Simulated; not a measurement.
**Geometry relaxation of SiO$_{2}$ (part 1 of 2)**

- system: SiO$_{2}$ (12 atoms in the cell)
- method: DFT r2SCAN, scalar-relativistic, plane waves, PAW, no spin polarisation

The structure derives from an entry of the Crystallography Open Database. Figures and captions count atoms from 1; the log counts them from 0 in places.

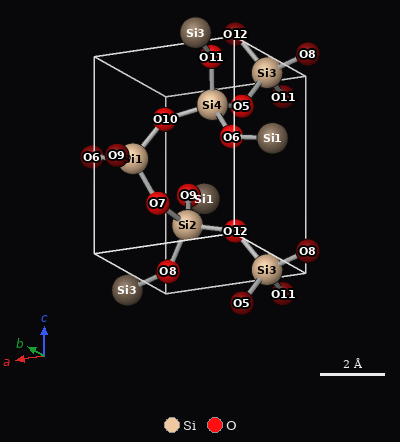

*The input geometry (ball-and-stick view of the cell of the calculation, seen at an oblique angle; neighbours outside the cell are drawn fainter; atoms are numbered from 1 in the order of the input).*

Near neighbours in the crystal (not all of them lie inside the picture): Si has 4 O at 1.62 Å; O has 2 Si at 1.62 Å.

**Key numbers**

| quantity | value |
| --- | --- |
| outcome | converged |
| space group (tolerance 0.01 Å) | P4₃2₁2 (96) |
| electrons treated | 64 |
| free energy | −7120.3056 eV |
| Fermi energy | 4.115 eV |
| gap on the k-point mesh | 6.34 eV |
| pressure | 0.00 GPa |
| final volume | 171.84 Å³ |
| largest force (length of the vector) at the end | 0.001 eV/Å |
| final cell | a = 4.983 Å, b = 4.983 Å, c = 6.920 Å, α = 90.00°, β = 90.00°, γ = 90.00° |
| hardware | 2 threads of Intel Xeon (Granite Rapids), 192 GiB of memory available, shared host |
| wall time | 75 s (CPU time 2.4 min) |
| peak memory | 0.83 GiB |

**Input**
```yaml
crystal:
  lattice:
    - [4.9329, 0.0, 0.0]
    - [0.0, 4.9329, 0.0]
    - [0.0, 0.0, 6.4645]
  atoms:
    - { symbol: Si, position: [0.817705, 0.817705, 0.5] }
    - { symbol: Si, position: [0.682295, 0.317705, 0.25] }
    - { symbol: Si, position: [0.182295, 0.182295, 0.0] }
    - { symbol: Si, position: [0.317705, 0.682295, 0.75] }
    - { symbol: O, position: [0.26834, 0.36457, 0.80193] }
    - { symbol: O, position: [0.13543, 0.76834, 0.55193] }
    - { symbol: O, position: [0.73166, 0.63543, 0.30193] }
    - { symbol: O, position: [0.86457, 0.23166, 0.05193] }
    - { symbol: O, position: [0.76834, 0.13543, 0.44807] }
    - { symbol: O, position: [0.63543, 0.73166, 0.69807] }
    - { symbol: O, position: [0.23166, 0.86457, 0.94807] }
    - { symbol: O, position: [0.36457, 0.26834, 0.19807] }
basis:
  ecutwfc: 500
kpoints:
  mp_grid: { grid: [6, 6, 4] }
hamiltonian:
  xc: r2scan
scf:
  occupations: { method: gaussian, width: 0.02 }
output:
  forces: true
  stress: true
  eigenvalues: true
  write_density: true
  write_potential: true
  elf: true
  volumetric_format: npy
relax:
  adjacent_minimum: "off"
  f_tol: 0.005
  max_steps: 80
  cell: { stress_tol: 0.05 }
```

Run as:
```bash
dft run input.yaml --threads 2 --pin off --max-ram 5120MiB --backend cpu --events-out ev --progress --plain --runs-dir out
```

**Output**
```
Engine: dft, x86_64-unknown-linux-gnu
Pseudopotentials: kind: paw
Pseudopotential: Si, paw, valence charge 4, recommended cutoff 500 eV (meta_gga), Si.paw
Pseudopotential: O, paw, valence charge 6, recommended cutoff 500 eV (meta_gga), O.paw
Functional definition: r2SCAN
  parameter k0 = 0.174
  parameter k1 = 0.065
  parameter a1 = 4.9479
  exchange = r2scan_x(k0 = k0, k1 = k1, a1 = a1)
  correlation = r2scan_c
Crystal: 12 atoms, lattice volume = 157.304 Å³
Basis set: ecut = 500 eV, 3975 PW (Γ), exchange–correlation on 144×144×192 points (64 copies of the dense FFT grid, shifted against one another)
Bands: 44, of which v1, the nominal top of the filled ones, is band 32 counted from 1 (31 counted from 0)
Symmetry: 8 space group operations
Space group: P43212 (ITA 96), of the structure as read, at distance tolerance 5.4e-5 Å
k-points: 30 of 144 (time reversal used)
Non-local potential: Si, projectors of the file, l = 0: 2, l = 1: 2, l = 2: 2
Non-local potential: O, projectors of the file, l = 0: 2, l = 1: 2, l = 2: 1
PAW form: soft (Blöchl's): semilocal exchange-correlation on the pseudo side does not see the compensation charge
PAW frozen core: Si, regenerated for the run's functional (the file was generated under x = pbe(κ = 0.804, μ = 0.2195149727645171), c = pbe(β = 0.06672455060314922))
PAW frozen core: O, regenerated for the run's functional (the file was generated under x = pbe(κ = 0.804, μ = 0.2195149727645171), c = pbe(β = 0.06672455060314922))
PAW one-centre angular grid: Si, 302 points (default); XC on 160 Gauss nodes
PAW one-centre angular grid: O, 302 points (default); XC on 160 Gauss nodes
Initial density: superposition of atomic densities (neutral atoms: chi_scale 0, normalization atom), corrected by the library's trained network
Initial wavefunctions: pseudopotential atomic-orbital guess
Functional: x = r2scan, c = r2scan; τ floored in thin density (d = 2e-4 eV/Å³)
SCF iter   1: F=—  HF=-7119.850323 eV  |F-HF|=—  |Δ(HF+E_count)|=         —  Δρ=7.34e-3  dr2=8.64e-2  dr2_τ=1.04e0  ethr=1.77e-3  ⟨swp⟩=7.0  Hψ=6520  notcnv=0  defer=17
preconditioner: auto → Resta (q_TF=auto, 2.349 Å⁻¹)  ε∞=2.7  [insulator: Δε(μ)=6.406 eV  Ē_g=18.024 eV  σ=0.020 eV  W_gap=1.00  n_scr=36 (ndim 8)  ℏωp=23.7 eV  f_vac=0.153  D(μ)=0.00/eV (n_scr^D=0)  ε∞_Penn≈2.7]
SCF iter   2: F=—  HF=-7120.181763 eV  |F-HF|=—  |Δ(HF+E_count)|=   3.31e-1  Δρ=4.73e-3  dr2=2.34e-2  dr2_τ=1.98e-3  ethr=1.35e-4  ⟨swp⟩=3.5  Hψ=2944  notcnv=0  defer=161
SCF iter   3: F=—  HF=-7120.178716 eV  |F-HF|=—  |Δ(HF+E_count)|=   3.05e-3  Δρ=7.03e-4  dr2=7.77e-4  dr2_τ=2.13e-4  ethr=3.66e-5  ⟨swp⟩=2.0  Hψ=2078  notcnv=0  defer=161
SCF iter   4: F=—  HF=-7120.178685 eV  |F-HF|=—  |Δ(HF+E_count)|=   3.04e-5  Δρ=2.13e-4  dr2=3.52e-5  dr2_τ=3.55e-6  ethr=1.21e-6  ⟨swp⟩=2.1  Hψ=1996  notcnv=0  defer=161
SCF iter   5: F=—  HF=-7120.178696 eV  |F-HF|=—  |Δ(HF+E_count)|=   1.06e-5  Δρ=8.91e-5  dr2=1.18e-5  dr2_τ=4.66e-7  ethr=5.50e-8  ⟨swp⟩=2.0  Hψ=2122  notcnv=0  defer=161
SCF iter   6: F=—  HF=-7120.178696 eV  |F-HF|=—  |Δ(HF+E_count)|=   1.96e-7  Δρ=3.47e-5  dr2=1.86e-6  dr2_τ=2.94e-8  ethr=1.85e-8  ⟨swp⟩=2.9  Hψ=2165  notcnv=0  defer=161
SCF iter   7: F=-7120.178696 eV  HF=-7120.178696 eV  |F-HF|=5.25e-9  |Δ(HF+E_count)|=   9.67e-8  Δρ=2.93e-6  dr2=1.48e-8  dr2_τ=8.83e-10  ethr=1.56e-10  ⟨swp⟩=15.1  Hψ=11014  notcnv=0
SCF 1 converged in 7 iterations: F = -7120.178696 eV  dr2 = 1.48e-8
  greatest PAW one-centre occupation: 0.870 electrons in one spin orbital (limit 2), on the O atom at site 10 (counted from 0), in its partial waves of l = 0
relax step   1: F+E_penalty+E_count = -7120.17869624 eV  Δ(F+E_penalty+E_count) = +0.000e0 eV  max|allowed force component| = 1.730e-1 eV/Å  Δτ_max = 0.0000 Å  P = -1.242 GPa  Ω = 157.304 Å³  (7 SCF iters, dr2 threshold 1.00e-7 eV, accepted)
Crystal: 12 atoms, lattice volume = 158.881 Å³
Initial density: handed on by an earlier stage of this run
Initial wavefunctions: those handed on with the density
iter 1 solved again at ethr=1.78e-5 eV; its pass at ethr=3.10e-3 eV (dr2=1.14e-2 eV) is discarded
SCF iter   1: F=—  HF=-7120.175717 eV  |F-HF|=—  |Δ(HF+E_count)|=         —  Δρ=3.51e-3  dr2=1.18e-2  dr2_τ=1.68e-1  ethr=1.78e-5  ⟨swp⟩=3.5  Hψ=6513  notcnv=0
preconditioner: auto → Resta (q_TF=auto, 2.345 Å⁻¹)  ε∞=2.7  [insulator: Δε(μ)=6.363 eV  Ē_g=17.910 eV  σ=0.020 eV  W_gap=1.00  n_scr=36 (ndim 8)  ℏωp=23.6 eV  f_vac=0.165  D(μ)=0.00/eV (n_scr^D=0)  ε∞_Penn≈2.7]
SCF iter   2: F=—  HF=-7120.223805 eV  |F-HF|=—  |Δ(HF+E_count)|=   4.81e-2  Δρ=2.06e-3  dr2=4.15e-3  dr2_τ=2.35e-4  ethr=1.78e-5  ⟨swp⟩=3.1  Hψ=2998  notcnv=0
SCF iter   3: F=—  HF=-7120.223668 eV  |F-HF|=—  |Δ(HF+E_count)|=   1.38e-4  Δρ=5.24e-4  dr2=2.17e-4  dr2_τ=3.53e-5  ethr=6.49e-6  ⟨swp⟩=2.0  Hψ=2405  notcnv=0
SCF iter   4: F=—  HF=-7120.223729 eV  |F-HF|=—  |Δ(HF+E_count)|=   6.10e-5  Δρ=2.48e-4  dr2=4.50e-5  dr2_τ=4.02e-6  ethr=3.39e-7  ⟨swp⟩=2.5  Hψ=2186  notcnv=0
SCF iter   5: F=—  HF=-7120.223757 eV  |F-HF|=—  |Δ(HF+E_count)|=   2.80e-5  Δρ=5.43e-5  dr2=2.93e-6  dr2_τ=2.44e-7  ethr=7.02e-8  ⟨swp⟩=2.0  Hψ=2040  notcnv=0
SCF iter   6: F=-7120.223756 eV  HF=-7120.223756 eV  |F-HF|=7.55e-8  |Δ(HF+E_count)|=   2.51e-7  Δρ=1.13e-5  dr2=1.76e-7  dr2_τ=2.14e-8  ethr=1.87e-9  ⟨swp⟩=12.2  Hψ=10773  notcnv=0
SCF 2 converged in 6 iterations: F = -7120.223756 eV  dr2 = 1.76e-7
  greatest PAW one-centre occupation: 0.870 electrons in one spin orbital (limit 2), on the O atom at site 9 (counted from 0), in its partial waves of l = 0
relax step   2: F+E_penalty+E_count = -7120.22375646 eV  Δ(F+E_penalty+E_count) = -4.506e-2 eV  max|allowed force component| = 1.296e-1 eV/Å  Δτ_max = 0.0208 Å  P = -0.749 GPa  Ω = 158.881 Å³  energy of the carried Pulay correction = -5.970e-4 eV  (6 SCF iters, dr2 threshold 1.20e-6 eV, accepted)
Crystal: 12 atoms, lattice volume = 164.558 Å³
Basis set: ecut = 500 eV, 4169 PW (Γ), exchange–correlation on 144×144×192 points (64 copies of the dense FFT grid, shifted against one another)
iter 1 solved again at ethr=2.03e-4 eV; its pass at ethr=3.10e-3 eV (dr2=1.30e-1 eV) is discarded
SCF iter   1: F=—  HF=-7119.633178 eV  |F-HF|=—  |Δ(HF+E_count)|=         —  Δρ=1.09e-2  dr2=1.31e-1  dr2_τ=1.78e0  ethr=2.03e-4  ⟨swp⟩=2.9  Hψ=6583  notcnv=0
preconditioner: auto → Resta (q_TF=auto, 2.331 Å⁻¹)  ε∞=2.7  [insulator: Δε(μ)=6.307 eV  Ē_g=17.789 eV  σ=0.020 eV  W_gap=1.00  n_scr=36 (ndim 8)  ℏωp=23.2 eV  f_vac=0.200  D(μ)=0.00/eV (n_scr^D=0)  ε∞_Penn≈2.7]
SCF iter   2: F=—  HF=-7120.284621 eV  |F-HF|=—  |Δ(HF+E_count)|=   6.51e-1  Δρ=5.80e-3  dr2=3.60e-2  dr2_τ=2.27e-3  ethr=2.03e-4  ⟨swp⟩=3.2  Hψ=3003  notcnv=0
SCF iter   3: F=—  HF=-7120.282862 eV  |F-HF|=—  |Δ(HF+E_count)|=   1.76e-3  Δρ=2.34e-3  dr2=4.39e-3  dr2_τ=6.53e-4  ethr=5.63e-5  ⟨swp⟩=2.7  Hψ=2471  notcnv=0
SCF iter   4: F=—  HF=-7120.282422 eV  |F-HF|=—  |Δ(HF+E_count)|=   4.40e-4  Δρ=9.04e-4  dr2=5.48e-4  dr2_τ=5.72e-5  ethr=6.86e-6  ⟨swp⟩=2.0  Hψ=2399  notcnv=0
SCF iter   5: F=—  HF=-7120.282756 eV  |F-HF|=—  |Δ(HF+E_count)|=   3.35e-4  Δρ=2.67e-4  dr2=6.70e-5  dr2_τ=8.19e-6  ethr=8.56e-7  ⟨swp⟩=3.0  Hψ=2238  notcnv=0
SCF iter   6: F=—  HF=-7120.282797 eV  |F-HF|=—  |Δ(HF+E_count)|=   4.04e-5  Δρ=2.95e-5  dr2=1.34e-6  dr2_τ=7.74e-8  ethr=1.05e-7  ⟨swp⟩=2.3  Hψ=2097  notcnv=0
SCF iter   7: F=-7120.282799 eV  HF=-7120.282799 eV  |F-HF|=2.17e-8  |Δ(HF+E_count)|=   1.94e-6  Δρ=6.51e-6  dr2=6.08e-8  dr2_τ=2.05e-9  ethr=1.87e-9  ⟨swp⟩=12.5  Hψ=10566  notcnv=0
SCF 3 converged in 7 iterations: F = -7120.282799 eV  dr2 = 6.08e-8
  greatest PAW one-centre occupation: 0.870 electrons in one spin orbital (limit 2), on the O atom at site 11 (counted from 0), in its partial waves of l = 0
relax step   3: F+E_penalty+E_count = -7120.28279871 eV  Δ(F+E_penalty+E_count) = -5.904e-2 eV  max|allowed force component| = 1.464e-1 eV/Å  Δτ_max = 0.0671 Å  P = -0.138 GPa  Ω = 164.558 Å³  energy of the carried Pulay correction = -2.698e-3 eV  (7 SCF iters, dr2 threshold 1.20e-6 eV, accepted)
Crystal: 12 atoms, lattice volume = 168.667 Å³
Basis set: ecut = 500 eV, 4253 PW (Γ), exchange–correlation on 144×144×192 points (64 copies of the dense FFT grid, shifted against one another)
iter 1 solved again at ethr=1.05e-4 eV; its pass at ethr=3.10e-3 eV (dr2=6.73e-2 eV) is discarded
SCF iter   1: F=—  HF=-7120.009401 eV  |F-HF|=—  |Δ(HF+E_count)|=         —  Δρ=8.05e-3  dr2=7.06e-2  dr2_τ=1.03e0  ethr=1.05e-4  ⟨swp⟩=2.8  Hψ=6485  notcnv=0
preconditioner: auto → Resta (q_TF=auto, 2.321 Å⁻¹)  ε∞=2.7  [insulator: Δε(μ)=6.287 eV  Ē_g=17.791 eV  σ=0.020 eV  W_gap=1.00  n_scr=36 (ndim 8)  ℏωp=22.9 eV  f_vac=0.216  D(μ)=0.00/eV (n_scr^D=0)  ε∞_Penn≈2.7]
SCF iter   2: F=—  HF=-7120.301702 eV  |F-HF|=—  |Δ(HF+E_count)|=   2.92e-1  Δρ=4.48e-3  dr2=2.21e-2  dr2_τ=1.29e-3  ethr=1.05e-4  ⟨swp⟩=3.5  Hψ=3020  notcnv=0
SCF iter   3: F=—  HF=-7120.298408 eV  |F-HF|=—  |Δ(HF+E_count)|=   3.29e-3  Δρ=1.62e-3  dr2=2.27e-3  dr2_τ=2.89e-4  ethr=3.46e-5  ⟨swp⟩=2.3  Hψ=2444  notcnv=0
SCF iter   4: F=—  HF=-7120.298202 eV  |F-HF|=—  |Δ(HF+E_count)|=   2.07e-4  Δρ=7.70e-4  dr2=4.17e-4  dr2_τ=4.33e-5  ethr=3.54e-6  ⟨swp⟩=3.0  Hψ=2493  notcnv=0
SCF iter   5: F=—  HF=-7120.298348 eV  |F-HF|=—  |Δ(HF+E_count)|=   1.46e-4  Δρ=2.09e-4  dr2=3.79e-5  dr2_τ=5.05e-6  ethr=6.52e-7  ⟨swp⟩=2.2  Hψ=1992  notcnv=0
SCF iter   6: F=-7120.298370 eV  HF=-7120.298369 eV  |F-HF|=8.56e-7  |Δ(HF+E_count)|=   2.12e-5  Δρ=1.86e-5  dr2=4.74e-7  dr2_τ=2.97e-8  ethr=1.87e-9  ⟨swp⟩=11.0  Hψ=11530  notcnv=0
SCF 4 converged in 6 iterations: F = -7120.298370 eV  dr2 = 4.74e-7
  greatest PAW one-centre occupation: 0.869 electrons in one spin orbital (limit 2), on the O atom at site 7 (counted from 0), in its partial waves of l = 0
relax step   4: F+E_penalty+E_count = -7120.29836963 eV  Δ(F+E_penalty+E_count) = -1.557e-2 eV  max|allowed force component| = 1.864e-2 eV/Å  Δτ_max = 0.0518 Å  P = +0.126 GPa  Ω = 168.667 Å³  energy of the carried Pulay correction = -4.173e-3 eV  (6 SCF iters, dr2 threshold 1.20e-6 eV, accepted)
Crystal: 12 atoms, lattice volume = 171.987 Å³
Basis set: ecut = 500 eV, 4341 PW (Γ), exchange–correlation on 144×144×192 points (64 copies of the dense FFT grid, shifted against one another)
iter 1 solved again at ethr=6.01e-5 eV; its pass at ethr=3.10e-3 eV (dr2=3.85e-2 eV) is discarded
SCF iter   1: F=—  HF=-7120.167125 eV  |F-HF|=—  |Δ(HF+E_count)|=         —  Δρ=6.24e-3  dr2=4.02e-2  dr2_τ=5.37e-1  ethr=6.01e-5  ⟨swp⟩=3.3  Hψ=6363  notcnv=0
preconditioner: auto → Resta (q_TF=auto, 2.314 Å⁻¹)  ε∞=2.6  [insulator: Δε(μ)=6.250 eV  Ē_g=17.756 eV  σ=0.020 eV  W_gap=1.00  n_scr=36 (ndim 8)  ℏωp=22.7 eV  f_vac=0.228  D(μ)=0.00/eV (n_scr^D=0)  ε∞_Penn≈2.6]
SCF iter   2: F=—  HF=-7120.301253 eV  |F-HF|=—  |Δ(HF+E_count)|=   1.34e-1  Δρ=3.53e-3  dr2=1.28e-2  dr2_τ=8.38e-4  ethr=6.01e-5  ⟨swp⟩=3.5  Hψ=3013  notcnv=0
SCF iter   3: F=—  HF=-7120.300254 eV  |F-HF|=—  |Δ(HF+E_count)|=   9.99e-4  Δρ=8.02e-4  dr2=4.74e-4  dr2_τ=8.67e-5  ethr=2.00e-5  ⟨swp⟩=2.2  Hψ=2404  notcnv=0
SCF iter   4: F=—  HF=-7120.300437 eV  |F-HF|=—  |Δ(HF+E_count)|=   1.83e-4  Δρ=3.54e-4  dr2=8.79e-5  dr2_τ=9.78e-6  ethr=7.41e-7  ⟨swp⟩=2.3  Hψ=2411  notcnv=0
SCF iter   5: F=—  HF=-7120.300518 eV  |F-HF|=—  |Δ(HF+E_count)|=   8.05e-5  Δρ=2.71e-5  dr2=9.23e-7  dr2_τ=7.59e-8  ethr=1.37e-7  ⟨swp⟩=2.0  Hψ=2038  notcnv=0
SCF iter   6: F=—  HF=-7120.300519 eV  |F-HF|=—  |Δ(HF+E_count)|=   1.56e-6  Δρ=1.53e-5  dr2=2.45e-7  dr2_τ=2.22e-8  ethr=2.18e-10  ⟨swp⟩=12.2  Hψ=10517  notcnv=0
SCF iter   7: F=-7120.300519 eV  HF=-7120.300519 eV  |F-HF|=1.02e-9  |Δ(HF+E_count)|=   7.26e-8  Δρ=3.86e-6  dr2=1.46e-8  dr2_τ=2.01e-9  ethr=2.18e-10  ⟨swp⟩=9.3  Hψ=8953  notcnv=0
SCF 5 converged in 7 iterations: F = -7120.300519 eV  dr2 = 1.46e-8
  greatest PAW one-centre occupation: 0.869 electrons in one spin orbital (limit 2), on the O atom at site 4 (counted from 0), in its partial waves of l = 0
relax step   5: F+E_penalty+E_count = -7120.30051949 eV  Δ(F+E_penalty+E_count) = -2.150e-3 eV  max|allowed force component| = 4.235e-2 eV/Å  Δτ_max = 0.0374 Å  P = -0.311 GPa  Ω = 171.987 Å³  energy of the carried Pulay correction = -5.338e-3 eV  (7 SCF iters, dr2 threshold 1.40e-7 eV, accepted)
Crystal: 12 atoms, lattice volume = 171.840 Å³
iter 1 solved again at ethr=5.87e-7 eV; its pass at ethr=3.10e-3 eV (dr2=3.76e-4 eV) is discarded
SCF iter   1: F=—  HF=-7120.301125 eV  |F-HF|=—  |Δ(HF+E_count)|=         —  Δρ=4.99e-4  dr2=3.73e-4  dr2_τ=2.23e-3  ethr=5.87e-7  ⟨swp⟩=3.4  Hψ=4921  notcnv=0
preconditioner: auto → Resta (q_TF=auto, 2.314 Å⁻¹)  ε∞=2.6  [insulator: Δε(μ)=6.346 eV  Ē_g=17.857 eV  σ=0.020 eV  W_gap=1.00  n_scr=36 (ndim 8)  ℏωp=22.7 eV  f_vac=0.224  D(μ)=0.00/eV (n_scr^D=0)  ε∞_Penn≈2.6]
SCF iter   2: F=—  HF=-7120.301121 eV  |F-HF|=—  |Δ(HF+E_count)|=   3.39e-6  Δρ=2.15e-4  dr2=8.35e-5  dr2_τ=4.44e-6  ethr=5.83e-7  ⟨swp⟩=3.0  Hψ=2630  notcnv=0
SCF iter   3: F=—  HF=-7120.301095 eV  |F-HF|=—  |Δ(HF+E_count)|=   2.70e-5  Δρ=5.84e-5  dr2=5.05e-6  dr2_τ=1.16e-6  ethr=1.31e-7  ⟨swp⟩=2.2  Hψ=1993  notcnv=0
SCF iter   4: F=—  HF=-7120.301095 eV  |F-HF|=—  |Δ(HF+E_count)|=   4.60e-8  Δρ=2.00e-5  dr2=5.09e-7  dr2_τ=2.55e-8  ethr=7.89e-9  ⟨swp⟩=2.1  Hψ=2056  notcnv=0
SCF iter   5: F=-7120.301095 eV  HF=-7120.301095 eV  |F-HF|=7.97e-9  |Δ(HF+E_count)|=   2.98e-7  Δρ=5.67e-6  dr2=4.99e-8  dr2_τ=4.52e-9  ethr=6.66e-10  ⟨swp⟩=11.6  Hψ=10122  notcnv=0
SCF 6 converged in 5 iterations: F = -7120.301095 eV  dr2 = 4.99e-8
  greatest PAW one-centre occupation: 0.869 electrons in one spin orbital (limit 2), on the O atom at site 10 (counted from 0), in its partial waves of l = 0
relax step   6: F+E_penalty+E_count = -7120.30109485 eV  Δ(F+E_penalty+E_count) = -5.754e-4 eV  max|allowed force component| = 7.992e-4 eV/Å  Δτ_max = 0.0023 Å  P = +0.005 GPa  Ω = 171.840 Å³  energy of the carried Pulay correction = -5.287e-3 eV  (5 SCF iters, dr2 threshold 4.26e-7 eV, accepted)
Basis set: ecut = 500 eV, 4341 PW (Γ), exchange–correlation on 160×160×216 points (64 copies of the dense FFT grid, shifted against one another)
Initial wavefunctions: pseudopotential atomic-orbital guess (no wavefunctions were taken with the density)
iter 1 solved again at ethr=2.29e-7 eV; its pass at ethr=3.10e-3 eV (dr2=1.46e-4 eV) is discarded
SCF iter   1: F=—  HF=-7120.296490 eV  |F-HF|=—  |Δ(HF+E_count)|=         —  Δρ=4.08e-4  dr2=1.30e-5  dr2_τ=1.99e-5  ethr=2.29e-7  ⟨swp⟩=4.2  Hψ=10722  notcnv=0
preconditioner: auto → Resta (q_TF=auto, 2.314 Å⁻¹)  ε∞=2.6  [insulator: Δε(μ)=6.362 eV  Ē_g=17.867 eV  σ=0.020 eV  W_gap=1.00  n_scr=36 (ndim 8)  ℏωp=22.7 eV  f_vac=0.225  D(μ)=0.00/eV (n_scr^D=0)  ε∞_Penn≈2.6]
SCF iter   2: F=—  HF=-7120.305262 eV  |F-HF|=—  |Δ(HF+E_count)|=   8.77e-3  Δρ=2.08e-4  dr2=3.13e-6  dr2_τ=4.94e-5  ethr=2.04e-8  ⟨swp⟩=2.8  Hψ=2915  notcnv=0
SCF iter   3: F=—  HF=-7120.305541 eV  |F-HF|=—  |Δ(HF+E_count)|=   2.78e-4  Δρ=7.78e-5  dr2=4.38e-7  dr2_τ=6.90e-6  ethr=4.89e-9  ⟨swp⟩=2.0  Hψ=2570  notcnv=0
SCF iter   4: F=—  HF=-7120.305569 eV  |F-HF|=—  |Δ(HF+E_count)|=   2.83e-5  Δρ=6.79e-6  dr2=1.10e-8  dr2_τ=4.45e-8  ethr=6.85e-10  ⟨swp⟩=2.0  Hψ=2280  notcnv=0
SCF iter   5: F=—  HF=-7120.305569 eV  |F-HF|=—  |Δ(HF+E_count)|=   2.32e-7  Δρ=8.55e-7  dr2=2.06e-9  dr2_τ=1.35e-10  ethr=1.72e-11  ⟨swp⟩=2.0  Hψ=2280  notcnv=0
SCF iter   6: F=—  HF=-7120.305569 eV  |F-HF|=—  |Δ(HF+E_count)|=   2.64e-9  Δρ=2.64e-7  dr2=2.26e-10  dr2_τ=1.26e-11  ethr=3.23e-12  ⟨swp⟩=2.0  Hψ=1782  notcnv=0
SCF iter   7: F=-7120.305569 eV  HF=-7120.305569 eV  |F-HF|=1.64e-11  |Δ(HF+E_count)|=  2.95e-10  Δρ=1.11e-7  dr2=3.80e-11  dr2_τ=1.41e-12  ethr=1.00e-12  ⟨swp⟩=7.1  Hψ=6594  notcnv=0
SCF 7 converged in 7 iterations: F = -7120.305569 eV  dr2 = 3.80e-11
  greatest PAW one-centre occupation: 0.869 electrons in one spin orbital (limit 2), on the O atom at site 11 (counted from 0), in its partial waves of l = 0
relax step   7: F+E_penalty+E_count = -7120.30556915 eV  Δ(F+E_penalty+E_count) = -4.474e-3 eV  max|allowed force component| = 8.371e-4 eV/Å  Δτ_max = 0.0000 Å  P = -0.000 GPa  Ω = 171.840 Å³  stress off target by 2.08e-2 GPa  SCF on the basis re-selected at this cell (its energy is not comparable with the rows above)  (7 SCF iters)
```

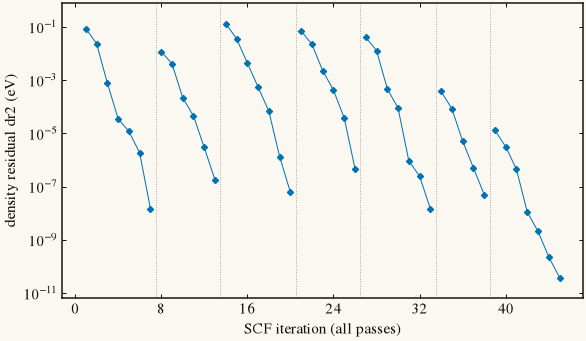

*Convergence of the self-consistent field: density residual dr2 against the SCF iteration. The dotted lines part the SCF passes of the relaxation: geometry steps, rejected trials and re-solves on a re-selected basis.*

The 7 passes take 5 to 7 iterations each, 45 in all.
